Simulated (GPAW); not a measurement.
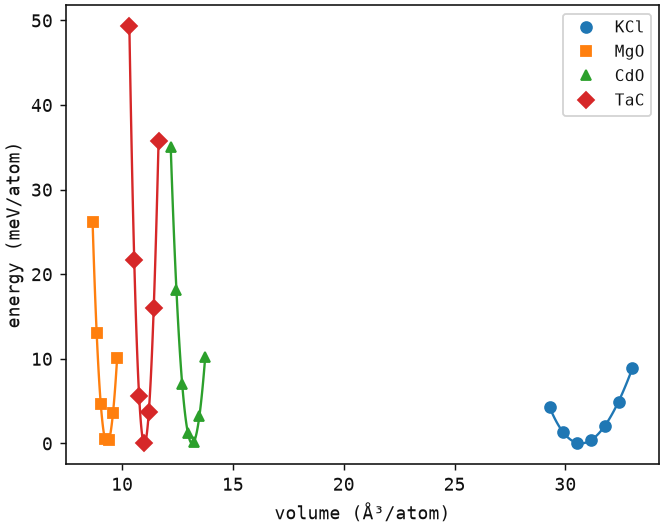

The figure shows the energy against volume, with one curve for each compound, for CdO, KCl, MgO and TaC (all in space group Fm-3m (No. 225)).

Calculation (GPAW 26.7.0): PAW DFT in plane waves, on a grid or in atomic orbitals, no spin polarisation; energies at scaled volumes of the given cell, shape and fractions fixed, counted from the fit's minimum, third-order Birch-Murnaghan fit. Level: PBE with D3(BJ).

```json
{"setting": "occupations", "value": "Fermi–Dirac"}
{"setting": "smearing width", "value": "0.05 eV"}
{"setting": "potentials", "value": "GPAW PAW data sets (gpaw data 1.2.1)"}
```

Settings that differ: KCl: wave cutoff 600 eV, k mesh 7×7×7; MgO: wave cutoff 800 eV, k mesh 9×9×9; CdO: wave cutoff 800 eV, k mesh 8×8×8; TaC: wave cutoff 800 eV, k mesh 8×8×8.

Question: Order the curves by fitted equilibrium volume, smallest first.

Answer: MgO 9.323, TaC 11.004, CdO 13.161, KCl 30.700 Å³/atom.

Question: Order the curves by fitted bulk modulus, smallest first.

Answer: KCl 19.0, CdO 136.0, MgO 160.5, TaC 339.2 GPa.

Cost: 4 timed runs behind this (PBE+D3(BJ) equation of state; inputs of 2 atoms) took 56 to 91 s of wall time each, on one thread of various Arm Neoverse and Intel Xeon processors. The hosts were shared with other jobs.
